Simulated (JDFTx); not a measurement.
**A series of single points on KBr**

System: KBr (Fm-3m, 2 atoms in the cell).
Method: Kohn-Sham DFT of a periodic cell, PBE, PseudoDojo-SR-PBE-0.5-standard, no spin polarisation (JDFTx 1.7.0 (patched build)).

The 7 runs differ only in the geometry, by an even scaling of the cell at fixed fractional positions. The structure derives from an entry of the Crystallography Open Database.

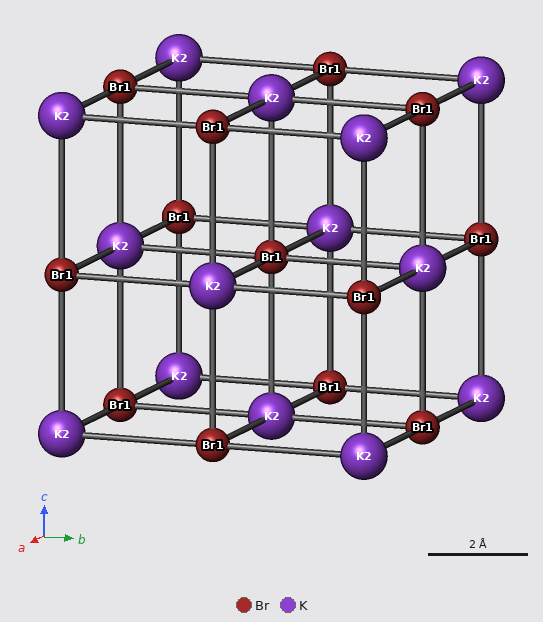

Figure 1. The structure of run 4 (ball-and-stick view of the cell 4 times as large as that of the calculation, set on its symmetry axes, seen slightly off an axis; atoms are numbered from 1 in the order of the input).

## Input of run 4
```
lattice \
    0.0000000000     6.2360962113     6.2360962113 \
    6.2360962113     0.0000000000     6.2360962113 \
    6.2360962113     6.2360962113     0.0000000000
coords-type Lattice
ion Br     0.5000000000     0.5000000000     0.5000000000 1
ion K      0.0000000000     0.0000000000     0.0000000000 1

ion-species pseudo/Br.upf
ion-species pseudo/K.upf
elec-cutoff 37
elec-ex-corr gga-PBE
kpoint-folding 7 7 7
elec-smearing Fermi 0.0018374661
elec-n-bands 14
electronic-SCF nIterations 100 energyDiffThreshold 1e-08
electronic-minimize nIterations 30 energyDiffThreshold 1e-7
forces-output-coords Cartesian

dump-name run.$VAR
dump End Ecomponents EigStats BandEigs Kpoints Forces Stress
```

Command:
```bash
jdftx -c 1 -i KBr.in -o KBr.out
```

Run 2 differs from it as follows:
```diff
-    0.0000000000     6.2360962113     6.2360962113 \
-    6.2360962113     0.0000000000     6.2360962113 \
-    6.2360962113     6.2360962113     0.0000000000
+    0.0000000000     6.1518143091     6.1518143091 \
+    6.1518143091     0.0000000000     6.1518143091 \
+    6.1518143091     6.1518143091     0.0000000000
```

## Results, with one run withheld

```csv
run,volume per atom (Å³),"free energy per atom, from the lowest run given (meV)",pressure (GPa),gap on the mesh (eV)
1,33.781,20.61,1.90,4.61
2,34.500,?,?,?
3,35.218,7.47,1.06,4.49
4,35.937,3.53,0.70,4.44
5,36.656,1.09,0.38,4.38
6,37.374,0.00,0.10,4.33
7,38.093,0.11,−0.15,4.28
```

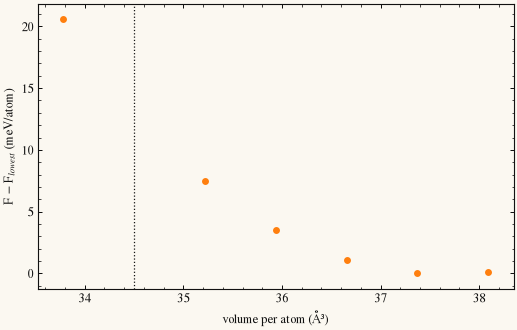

Figure 2. Free energy per atom of the runs given; the dotted line marks run 2.

What should run 2 give?

A cubic polynomial in V^(−2/3) (the Birch–Murnaghan form), fitted to the 6 runs given, misses them by under 0.01 meV per atom. With x = V^(−2/3) − 0.09150 Å⁻², it reads F = 2.7328 + 2276.8 x + 4.6416e+05 x² + 2.2136e+06 x³ (meV per atom). At run 2 it gives 13.09 meV per atom, and the run itself gives 13.10. The slope of the fit gives a pressure −dF/dV of 1.46 GPa there, and the run prints 1.45 GPa. The fit has its minimum at 37.661 Å³ per atom, where V d²F/dV² gives 13.4 GPa: the bulk modulus at this level, since symmetry fixes the shape and the positions. The gap on the mesh goes, without turning, from 4.61 eV in run 1 to 4.28 eV in run 7; run 2 has 4.55 eV. These are gaps of this functional on this mesh, which can miss the band edges; they aren't the measured gap.

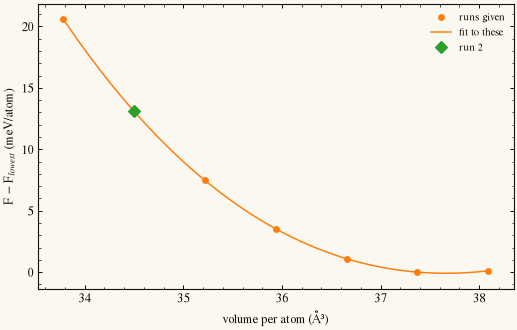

Figure 3. The fit and the withheld run.

## Some lines of the output (run 2)
```
[...]
unit cell volume = 465.629
     Etot =      -42.0579199215781472
        F =      -42.0579199215781614
	HOMO-LUMO gap: +0.167155
	Optical gap  : +0.167155 at state 0 ( [ +0.000000 +0.000000 +0.000000 ] spin 0 )
```

Notes on the run: WARNING: large normalization error in atomic orbital 2s (integral: 0.980832). Points of doubt noted for this run: empty levels loose.

Run times: 7 timed runs behind this (PBE equation of state; inputs of 2 atoms) took 82 s to 1.9 min of wall time each (median 1.7 min), on one thread of Arm Neoverse V1. The hosts were shared, so the times are rough.
